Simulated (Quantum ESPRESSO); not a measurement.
System: AlN, space group P6_3/mmc, 4 atoms in the cell.

```
Al N
1.0
     3.31212    0.00000    0.00000
    -1.65606    2.86838    0.00000
     0.00000    0.00000    4.18756
Al N
2 2
Cartesian
  1.6561 0.9561 1.0469
  0.0000 1.9123 3.1407
  1.6561 0.9561 3.1407
  0.0000 1.9123 1.0469
```

Method: r2SCAN, SG15 PBE 1.2, no spin polarisation, no spin-orbit coupling, 7×7×5 k mesh, 1197 eV cutoff (Quantum ESPRESSO).

What does the calculation give for the electronic structure? The path is Γ–M–K–Γ–A–L–H–A|L–M|K–H.

The bands leave a gap. The gap along this path is 3.69 eV and direct: both edges lie at Γ. The top valence level at Γ is a single band, not degenerate (spin aside). The direct gaps are 8.82 eV at A, 7.49 eV at L and 3.69 eV at Γ.

The potentials were made for another functional. LDA, GGA and most meta-GGA functionals understate gaps. The cell is at −4 GPa in this functional. The usual form of AlN is wurtzite.

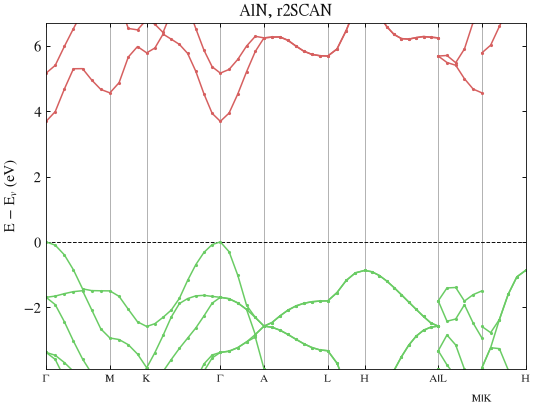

Band structure. Energies are counted from the top of the valence band.

The r2SCAN band structure behind this (4 atoms in its input) took 2.7 min of wall time on 2 MPI ranks of Intel Xeon 6975P-C (Granite Rapids). The host was shared with other jobs. Quantum ESPRESSO was version 7.5.
